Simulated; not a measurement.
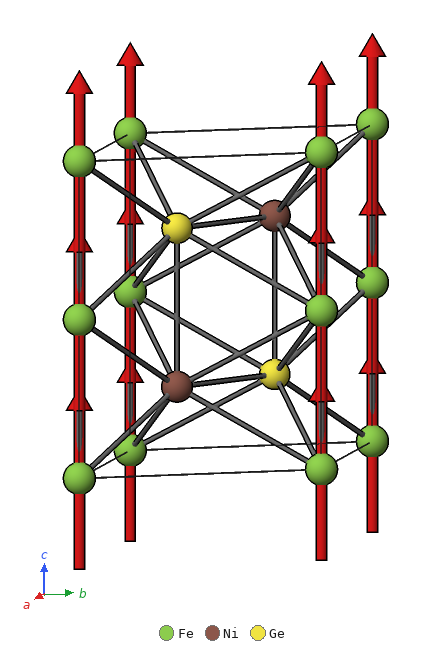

Structure drawing (ball-and-stick), viewed slightly off an axis. The parallelepiped is the simulation cell. Arrows are the site magnetic moments above 0.25 μB; longer means larger, and red and blue are up and down (without spin-orbit coupling the axis itself is arbitrary).

This is the state reached for FeNiGe. The calculation used DFT PBE, scalar-relativistic, plane waves, PAW, with a kinetic-energy cutoff of 420 eV, a 12×12×8 mesh of k-points, Gaussian smearing of 0.1 eV, collinear spins.

**Which kind of magnetic order is this?**

Ferromagnetic (within this cell). Site moments: 2 Fe +2.4 μB. The net spin moment of the whole cell is 4.8 μB.

The structure was taken from a structure listed in the Materials Project. Earlier steps of the study, as a rule a relaxation of our own, may have changed the cell and positions, so they can lie some per cent off the listed ones. It was run through an electronic-structure code as a DFT input.

The run behind this (6 atoms in its input, 2 SCF iterations) needed 3.3 min on one thread of Arm Neoverse V1, with a peak memory of 0.87 GiB. The host was shared, so the time is rough. The program was a development build.
